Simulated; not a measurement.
Given this structure:

```cif
data_structure
_symmetry_space_group_name_H-M 'P 1'
_symmetry_Int_Tables_number 1
_cell_length_a 2.8252
_cell_length_b 10.4215
_cell_length_c 4.3434
_cell_angle_alpha 90.000
_cell_angle_beta 90.000
_cell_angle_gamma 90.000
_cell_volume 127.88
loop_
_atom_site_label
_atom_site_type_symbol
_atom_site_fract_x
_atom_site_fract_y
_atom_site_fract_z
_atom_site_occupancy
Cu1 Cu 0.50000 0.66725 0.25000 1
Cu2 Cu 0.00000 0.83275 0.75000 1
O1 O 0.00000 0.55149 0.25000 1
O2 O 0.50000 0.94851 0.75000 1
O3 O 0.00000 0.78897 0.25000 1
O4 O 0.50000 0.71103 0.75000 1
Cu3 Cu 0.00000 0.16725 0.25000 1
Cu4 Cu 0.50000 0.33275 0.75000 1
O5 O 0.50000 0.05149 0.25000 1
O6 O 0.00000 0.44851 0.75000 1
O7 O 0.50000 0.28897 0.25000 1
O8 O 0.00000 0.21103 0.75000 1
```

**Work out the structure from the coordinates.**

Formula: CuO$_{2}$. The atoms follow space group Cmcm (No. 63); the Bravais lattice is base-centred orthorhombic. Content of the cell: 4 Cu, 8 O (Z = 4). The polyhedra are CuO6 octahedra; they share corners and edges. Each Cu atom is coordinated by six O in a distorted octahedral arrangement at 1.86 to 2.22 Å. O takes two kinds of site: 4c with two Cu in a bent arrangement at 1.86 Å; 4c with four Cu at 1.90 to 2.22 Å. Some metal-metal contacts may not be counted. The contacts within bonding distance build CuO2 layers parallel to (010).

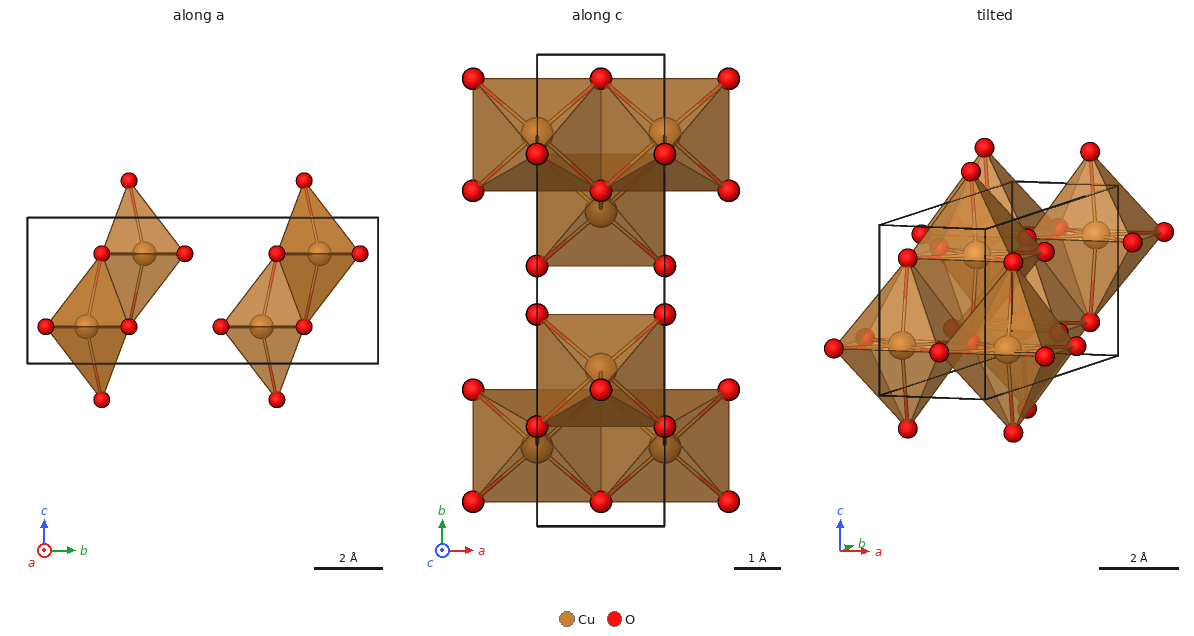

Crystal structure, polyhedral style, seen along the a axis, along the c axis and slightly off an axis. Atoms at the boundary of the conventional unit cell (the box) are drawn once for each face, edge or corner they touch. A few atoms beyond the faces are included.

The model was built from a structure listed in the Materials Project. Earlier steps of the study may have refined or changed the cell and positions. It was run through an electronic-structure code as a DFT input.

Cost: a run of the PBE+U+D3(BJ) single point behind this (6 atoms in its input) took 28 s on 2 threads of Intel Xeon Platinum 8259CL (Skylake/Cascade Lake), with a peak memory of 0.58 GiB. Launch command: `dft run input.yaml --threads 2 --pin off --max-ram 5120MiB --backend cpu --events-out ev --progress --plain --runs-dir out`. The host was shared with other jobs. The program was a development build.
